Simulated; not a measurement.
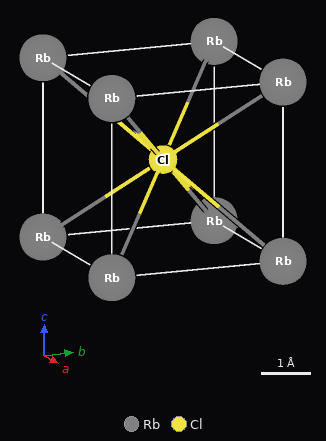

Normal modes of a crystal of RbCl, space group Pm-3m (No. 221), at the zone centre. A ball-and-stick model of the cell of the calculation, seen slightly off an axis.

Level of theory: DFT LDA, scalar-relativistic, plane waves, PAW.

Input file:
```yaml
crystal:
  lattice:
    - [3.7846844865, 0.0, 0.0]
    - [0.0, 3.7846844865, 0.0]
    - [0.0, 0.0, 3.7846844865]
  atoms:
    - { symbol: Rb, position: [0.0, 0.0, 0.0] }
    - { symbol: Cl, position: [0.5, 0.5, 0.5] }
basis:
  ecutwfc: 420
kpoints:
  mp_grid: { grid: [6, 6, 6] }
hamiltonian:
  xc: lda
scf:
  occupations: { method: fixed }
output:
  eigenvalues: true
phonons:
  method: dfpt
  dielectric: true
  rigid_motions: translations
  eigenvectors: true
```

Frequencies are those without the non-analytic (LO–TO) term.

Question: Which optical modes does it have, at what frequencies, and is it stable there?

Answer: The calculation's cell holds 2 atoms, so there are 3 optical modes, in 1 level. The optical modes span T₁u. No level is unstable.

```tsv
level	symmetry	frequency (cm⁻¹)	activity
1	T₁u	120	infrared-active
```

The displacement patterns (one member of each degenerate set):

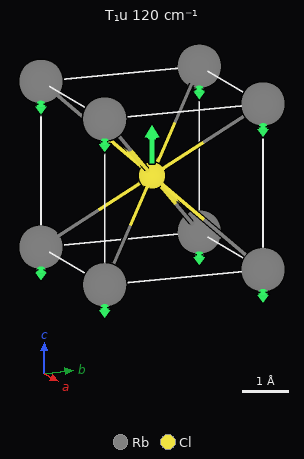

Cost: the LDA phonon run behind this needed 8.2 s of wall time on one thread (processor not recorded). The program was a development build.
